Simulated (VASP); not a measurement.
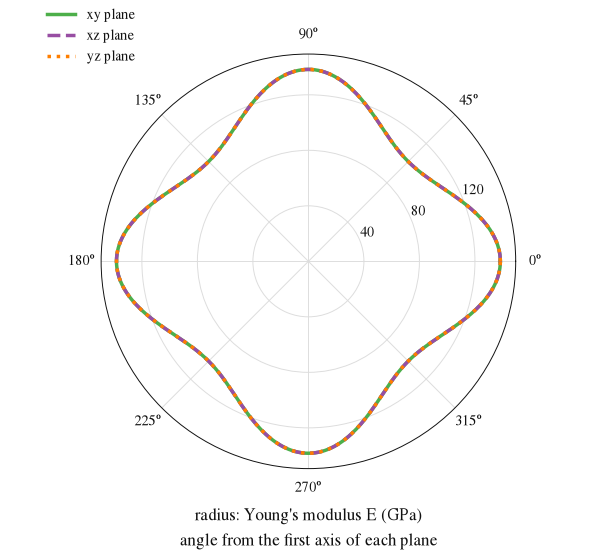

Plotted: Young's modulus as a function of direction in the xy, xz and yz planes.

Computed with VASP 6.6.1: plane-wave DFT, no spin polarisation; elastic constants in Voigt order on the axes of the given cell. Level: LDA.

> For which of these solids was it computed?
A. BaO, Fm-3m (No. 225), 20.6 Å³/atom
B. SiO₂, P4_2/mnm (No. 136), 7.7 Å³/atom
C. Cu₃N, Pm-3m (No. 221), 13.0 Å³/atom

A, BaO: E along x, y, z: 138, 138, 138 GPa. The others give: Cu₃N, E along x, y, z: 290, 290, 290 GPa; SiO₂, E along x, y, z: 328, 328, 638 GPa.

Time and hardware: 3 timed runs behind this (LDA elastic-constant) took 5.1 to 42 min of wall time each, on 1 to 2 MPI ranks of AMD EPYC 9R45 (Zen 5) or Intel Xeon 6975P-C (Granite Rapids). Shared hosts.
